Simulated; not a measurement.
YMn$_{2}$Si$_{2}$

The calculation's input:

```
crystal:
  lattice:
    - [-1.9410496322, 1.9410496322, 5.2458294067]
    - [1.9410496322, -1.9410496322, 5.2458294067]
    - [1.9410496322, 1.9410496322, -5.2458294067]
  atoms:
    - { symbol: "Y", position: [0.0, 0.0, 0.0] }
    - { symbol: Mn, position: [0.75, 0.25, 0.5], spin: 2.61 }
    - { symbol: Mn, position: [0.25, 0.75, 0.5], spin: 2.61 }
    - { symbol: Si, position: [0.3822101655, 0.3822101655, 0.0], spin: -0.11 }
    - { symbol: Si, position: [0.6177898345, 0.6177898345, 0.0], spin: -0.11 }
basis:
  ecutwfc: 500
kpoints:
  mp_grid: { grid: [14, 14, 14] }
  band_path:
    path:
      - [[0.0, 0.0, 0.0], [0.0, 0.0, 0.5], [0.25, 0.25, 0.25], [0.0, 0.5, 0.0], [0.0, 0.0, 0.0], [0.5, 0.5, -0.5], [0.28422827, 0.71577173, -0.28422827]]
      - [[-0.28422827, 0.28422827, 0.28422827], [0.0, 0.0, 0.0]]
      - [[0.0, 0.0, 0.5], [-0.06845654, 0.06845654, 0.5]]
      - [[0.5, 0.5, -0.06845654], [0.5, 0.5, -0.5]]
    npoints: 14
hamiltonian:
  xc: r2scan
scf:
  occupations: { method: gaussian, width: 0.1 }
  n_extra_bands: 12
output:
  forces: true
  stress: true
  eigenvalues: true
  populations: true
  dos: { projected: true, de: 0.02, nscf_kmesh: { grid: [21, 21, 21] } }
  bader: true
  write_density: true
  write_potential: true
  elf: true
  volumetric_format: npy
magnetization:
  spin_polarized: true
checkpoint:
  read: start.run
  write: ck
  compress: false
  write_wavefunctions: false
  write_every: 100000
```

Run with:

```sh
dft run input.yaml --threads 1 --pin off --max-ram 2560MiB --backend cpu --events-out ev --progress --plain --runs-dir out
```

Below, planes, directions and counts refer to the conventional cell (a = 3.88 Å, b = 3.88 Å, c = 10.49 Å, α = 90.00°, β = 90.00°, γ = 90.00°).

Space group I4/mmm; the program warned that this state isn't the lowest known; spin-polarised.

Method: DFT r2SCAN, scalar-relativistic, plane waves, PAW.

Core electrons are frozen (PAW), and the valence fields are smoothed inside the atomic spheres.

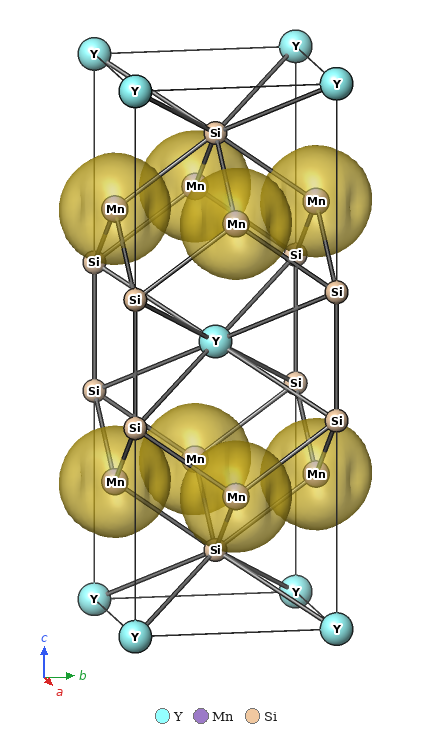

Figure 1. Isosurfaces of the spin density at +0.08 (yellow) and −0.08 e/Å³ (cyan), seen slightly off an axis. Sticks mark near contacts.

Q: Which atoms carry the moments, and with what signs?

A: The largest spin moments sit on Mn: +2.4 μB (×4) in one cell of 10 atoms, with smaller moments on other sites: Y (up to −0.09 μB) and Si (up to −0.10 μB): parallel moments (a ferromagnetic arrangement) in this solution. The cell of the calculation (5 atoms) carries 4.5 μB of net spin moment. Only one sign reaches the isovalue.

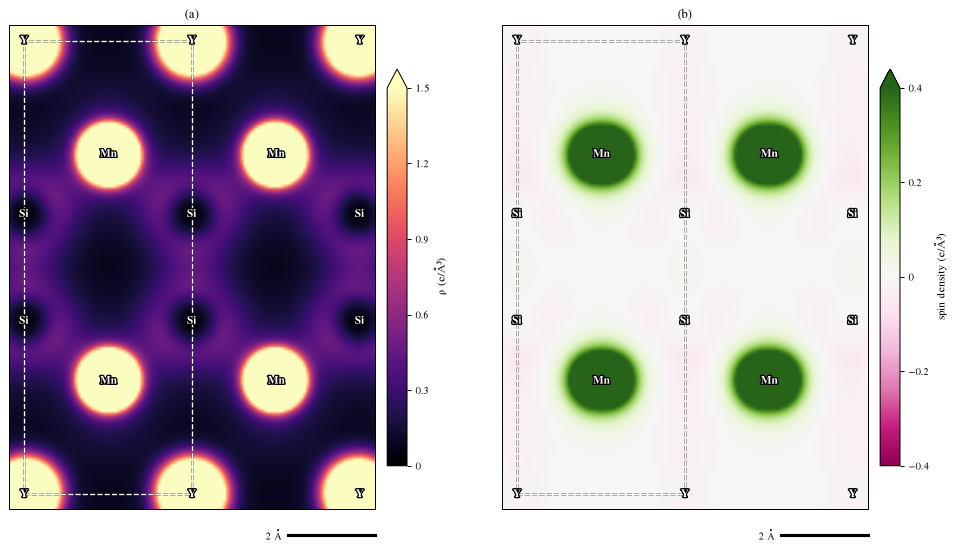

Figure 2. (a) valence charge density (pseudo); (b) spin density (up minus down) on the (010) plane of the conventional cell.

Q: Read the bonding off the picture.

A: The plane passes through Y, Mn and Si nuclei. Mn–Si (2.39 Å): ρ is about 0.42 e/Å³ halfway. Si–Si (2.47 Å): the density is about 0.44 e/Å³ at the midpoint. Between the atoms the lowest density in this plane is 0.08 e/Å³.

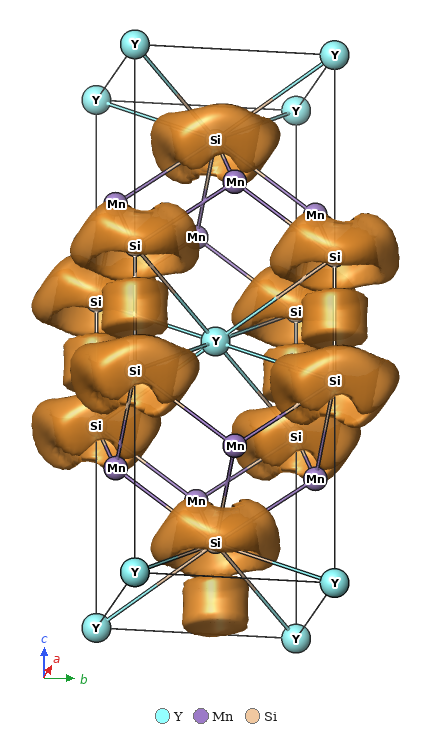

Figure 3. Isosurface of the ELF at 0.7 (orange), seen at an oblique angle. Core shells and regions of very low density are left out. Sticks mark near contacts.

Q: Identify the bonds, lone pairs and shells in this picture.

A: The ELF exceeds this value in two regions between bonded Si–Si atoms and four regions wrapped around Si (the valence shell of each), counted in one cell of 10 atoms. Any copies at cell faces, edges or corners count once. Profiles from the grid: Mn–Si (2.39 Å): the ELF peaks at about 0.70 in the valence shell of Si, 0.9 Å from its nucleus, and is about 0.45 at the midpoint. Si–Si (2.47 Å): the ELF peaks at about 0.80 between the atoms.

Q: What Bader charges does the calculation give?

A: Electrons move from Y towards Si. Bader charges: Y +1.69, Mn +0.14 and Si −0.98 e.

Q: Does the calculation make it a metal, or give it a gap?

A: It is gapless in this calculation (a metal or semimetal).

The run behind this (5 atoms in its input, 3 SCF iterations) took 6.7 min on one thread of virtual AMD Turin (Zen 5), with a peak memory of 2.4 GiB. The host was shared, so the time is rough. The program was a development build.
